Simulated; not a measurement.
Cell and atoms:

```
CELL_PARAMETERS angstrom
2.73098 0.00000 0.00000
-1.36549 2.36510 0.00000
0.00000 0.00000 4.42849
ATOMIC_POSITIONS crystal
Rh 0.66667 0.33333 0.75000
Rh 0.33333 0.66667 0.25000
```

### What crystal do these data define?

The element is rhodium. It is primitive hexagonal, space group P6_3/mmc (No. 194). In terms of structure types, this is hexagonal close-packed (Mg type). The cell holds two atoms. Rh bonds to twelve Rh in an anticuboctahedral arrangement at 2.72 to 2.73 Å. The bonds build a three-dimensional framework.

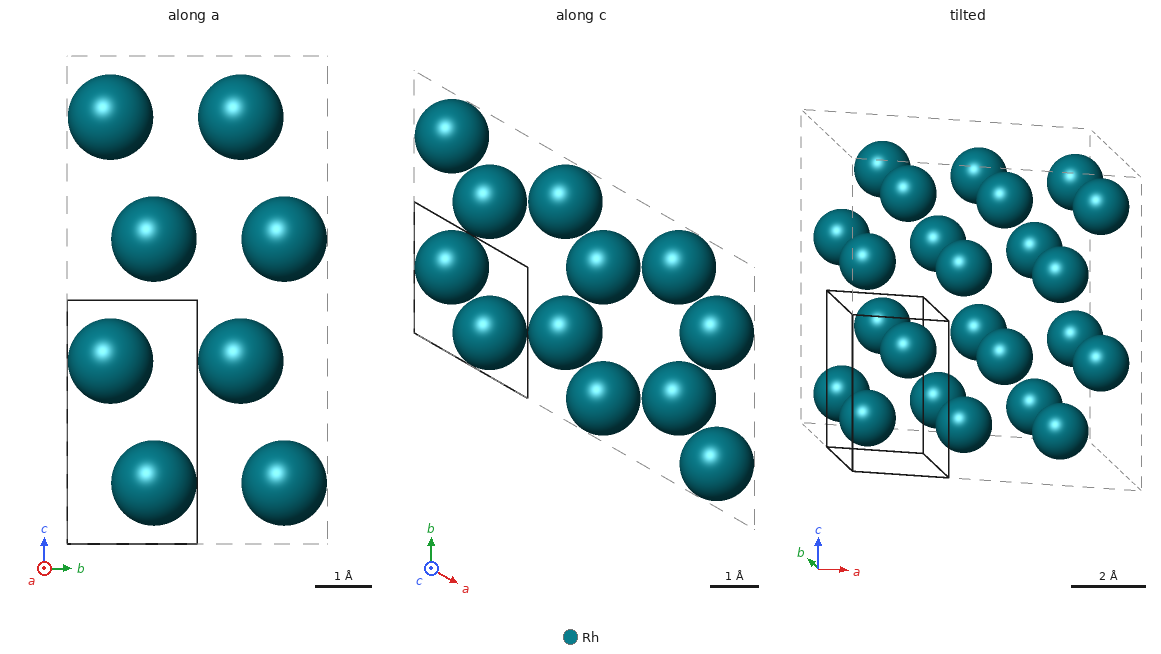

Spheres-only representation of a periodic structure, projected along the a axis, along the c axis and slightly off an axis. The structure is repeated 3×2×2 times; solid lines mark one conventional unit cell.

The structure was taken from a structure listed in the Materials Project. Earlier steps of the study may have refined or changed the cell and positions. It was the input of a calculation with the program.

Time and hardware: the PBE single point behind this (2 atoms in its input) took 5.1 s (wall time) on one thread (processor not recorded). Launch command: `dft run input.yaml --threads 1 --pin off --max-ram 1331MiB --backend cpu --events-out ev --progress --plain --runs-dir out`. The program was a development build.
